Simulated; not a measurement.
System: rocksalt SrTe, space group Fm-3m, 2 atoms in the primitive cell, relaxed with r2SCAN; cubic a = 6.705 Å. Run without spin-orbit coupling: PBE, built-in PAW set, 6×6×6 k mesh, 420 eV cutoff, Fermi-Dirac smearing of 0.02 eV. Run with it: PBE, built-in PAW set, 6×6×6 k mesh, 420 eV cutoff, fixed occupations. Neither carries moments.

Without spin-orbit coupling the direct gaps are 2.77 eV at Γ and 2.49 eV at X.

> What does spin-orbit coupling change near the gap?

The threefold valence top at Γ (six states with spin) splits into a fourfold level on top and a twofold one 0.87 eV below it, the split-off level. The vertical gap goes from 2.77 to 2.50 eV at Γ and from 2.49 to 2.25 eV at X. A third of the splitting is 0.29 eV, which accounts for the change at Γ: the fourfold level rises by about that much. The smallest gap over all k points computed narrows from 1.77 eV (valence top at Γ, conduction bottom at X) to 1.49 eV.

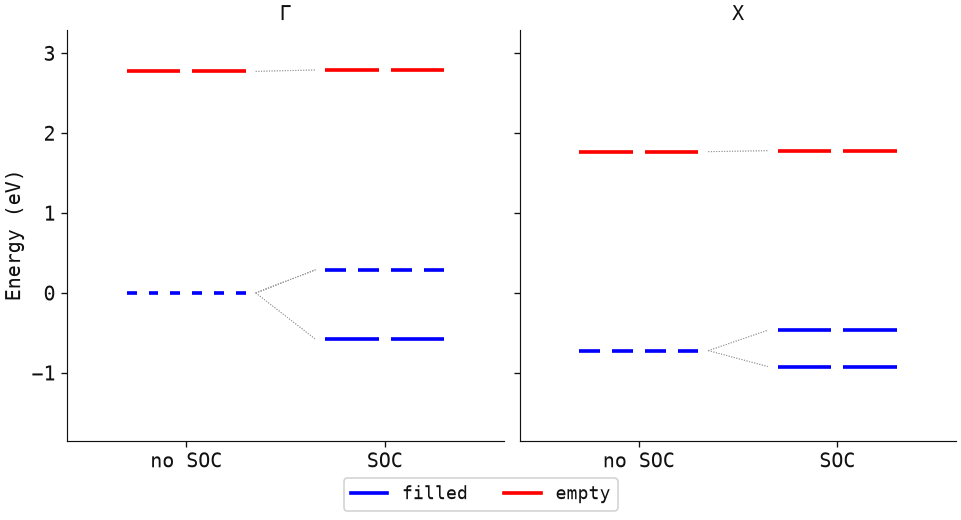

Levels at Γ and X, each bar one state with spin counted. Zero is the valence top without spin-orbit coupling, and the two sets are aligned on the mean of the six top valence states at Γ.

LDA, GGA and most meta-GGA functionals understate gaps.

Time and hardware: of two timed runs behind this (inputs of 2 atoms), the shorter needed 1.5 s of wall time and the longer 3.9 s, on 2 threads of AMD EPYC 7R13 (Zen 3), plus one NVIDIA H100 GPU for one of the runs. For example: PBE band structure, 1.5 s on 2 threads. The hosts were shared, and the program was a development build.
